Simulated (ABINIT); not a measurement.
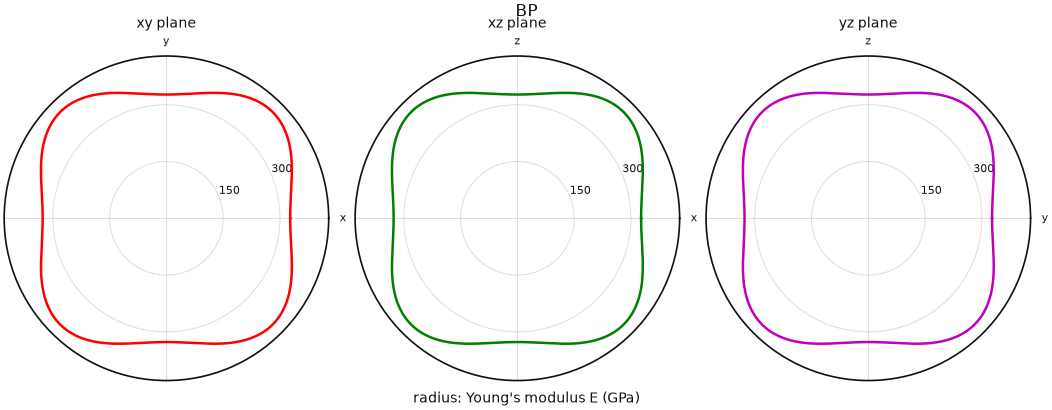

Young's modulus as a function of direction in the xy, xz and yz planes for BP, space group F-43m (No. 216).

Over all directions E runs from 327 to 427 GPa, a ratio of 1.31. E is 327 GPa along x, y and z alike, and 427 GPa along the body diagonal x + y + z. The Hill averages are K = 175 GPa and G = 170 GPa; K/G = 1.03.

Computed with ABINIT 10.8.3: plane-wave DFT, no spin polarisation; elastic constants in Voigt order on the axes of the given cell. Level: LDA.

```tsv
setting	value
k mesh	6×6×6
occupations	fixed
potentials	PseudoDojo NC SR LDA v0.4.1 standard
wave cutoff	1034 eV
program settings	cutoff over hint 1
```

The given structure:
```xyz
2
Lattice="0.0000 2.2437 2.2437 2.2437 0.0000 2.2437 2.2437 2.2437 0.0000" Properties=species:S:1:pos:R:3 pbc="T T T"
P     3.3655    3.3655    3.3655
B     0.0000    0.0000    0.0000
```

Timing: the LDA elastic-constant run behind this (2 atoms in its input) took 9.8 min of wall time on one thread of Arm Neoverse V1. The host was shared with other jobs.
